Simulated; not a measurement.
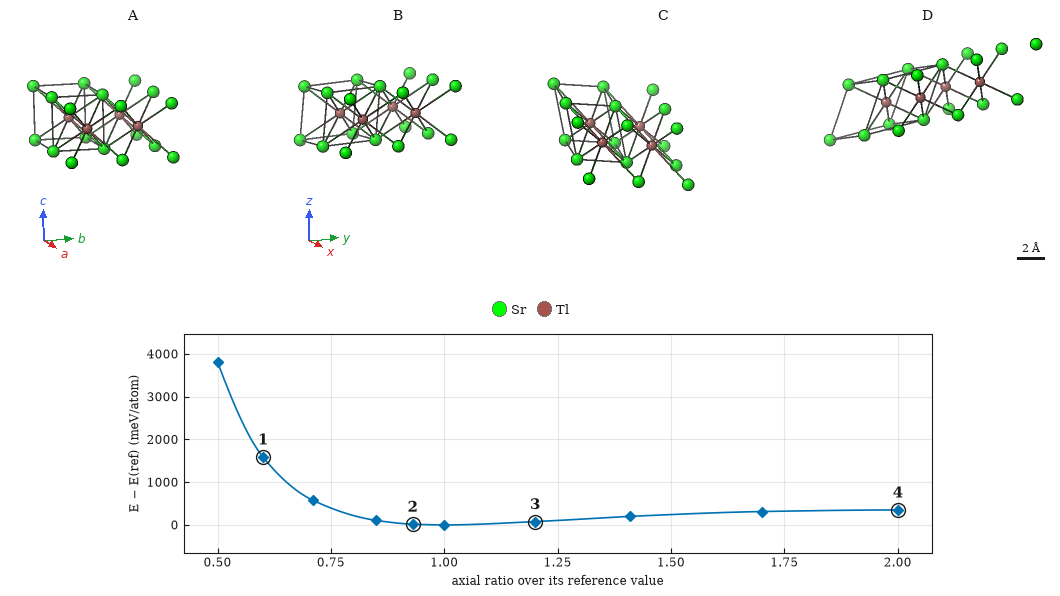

Energy scan for crystalline SrTl (Pm-3m), in which the ratio of the cell's length along [111] to its lengths across, counted as 1 for the reference, is changed at fixed volume (a trigonal path), with the atoms kept at their fractional coordinates. x, y and z are the Cartesian axes of the input. The frames are shuffled; the numbered points of the plot belong to them. The picture is a ball-and-stick view of the cell of the calculation, repeated 2 × 2 × 1 with one cell outlined, seen slightly off an axis.

These are results of DFT PBE, scalar-relativistic, plane waves, PAW, not measurements. (plane-wave cutoff 420 eV; k-point mesh 16 × 16 × 16; occupations gaussian; smearing width 0.15 eV; no spin polarisation). Energies (free energies at the smearing named) are counted from the relaxed crystal.

Which frame belongs to which numbered point?

Point 1 is frame C (the relative ratio 0.60, 1591 meV/atom); 2 is frame A (the relative ratio 0.93, 19 meV/atom); 3 is frame B (the relative ratio 1.20, 77 meV/atom); 4 is frame D (the relative ratio 2.00, 350 meV/atom). The lowest computed point lies at the relative ratio 1.00 (0 meV/atom). The end points stand at 3813 meV/atom (0.50) and 350 meV/atom (2.00). The distortion takes the space group from Pm-3m to R-3m, except for Fm-3m at 2.00. At the relative ratio 2.00 the cell of the drawing goes a 4.112 → 4.615 Å, b 4.112 → 4.615 Å, c 4.112 → 4.615 Å, α 90.0° → 60.0°, β 90.0° → 60.0°, γ 90.0° → 60.0°.

Cost: 10 of the runs behind this (PBE single point; inputs of 2 atoms) took 8.5 to 36 s of wall time each (median 25 s), on one thread of AMD EPYC 7R43 (Zen 3). Launch command: `dft run input.yaml --threads 1 --pin off --max-ram 2560MiB --backend cpu --events-out ev --progress --plain --runs-dir out`. The hosts were shared, so the times are rough. The program was a development build.
